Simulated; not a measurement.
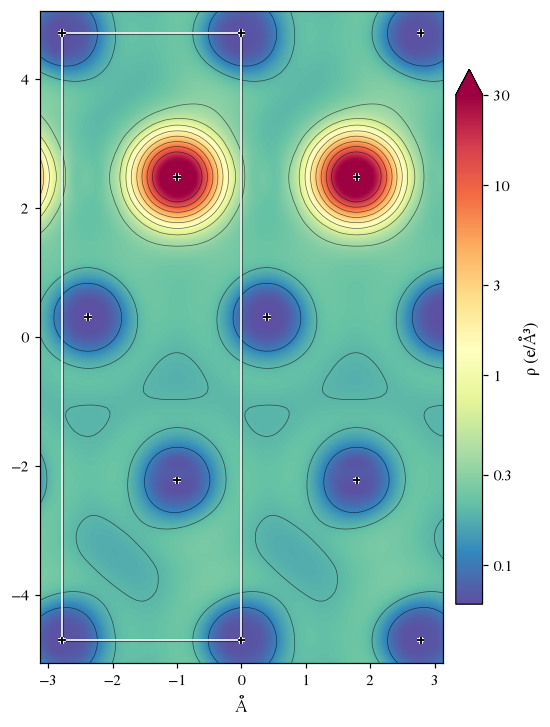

The valence charge density (pseudo) on a plane through atoms (crosses mark nuclei in the plane).

Method: DFT PBEsol, scalar-relativistic, plane waves, PAW.

Candidates:
A. Al3Cu, a = 2.78 Å, b = 5.56 Å, c = 7.60 Å, α = 90.00°, β = 90.00°, γ = 90.00°. Space group P1; a structure from a database of computed crystals, not necessarily the ambient phase; changed on purpose from its base cell (atom 5 moved 0.45 A); not relaxed (largest force 1.6 eV/Å); computed without spin polarisation.
B. LiNbO2, a = 2.89 Å, b = 2.89 Å, c = 10.39 Å, α = 90.00°, β = 90.00°, γ = 120.00°. Space group P6₃/mmc.
C. FeCo3, a = 3.49 Å, b = 3.49 Å, c = 3.49 Å, α = 90.00°, β = 90.00°, γ = 90.00°. Space group Pm-3m; a structure from a database of computed crystals, not necessarily the ambient phase; spin-polarised.

Q: Which system is this?

A: Candidate A: Al3Cu on the (011) plane of the conventional cell, which holds Al and Cu. Al–Cu (2.44 Å): ρ at the midpoint is about 0.33 e/Å³. Cu–Cu (2.78 Å): ρ is about 0.24 e/Å³ halfway.

Wall-clock times: PBEsol single point (8 atoms), 52 s on 2 threads; PBEsol cell relaxation (2 runs, 4 to 8 atoms), 8 s to 2.1 min each on 1 to 4 threads. They ran on various AMD EPYC and Intel Xeon processors. Each time covers all that its run computed. The hosts were shared with other jobs. The program was a development build.
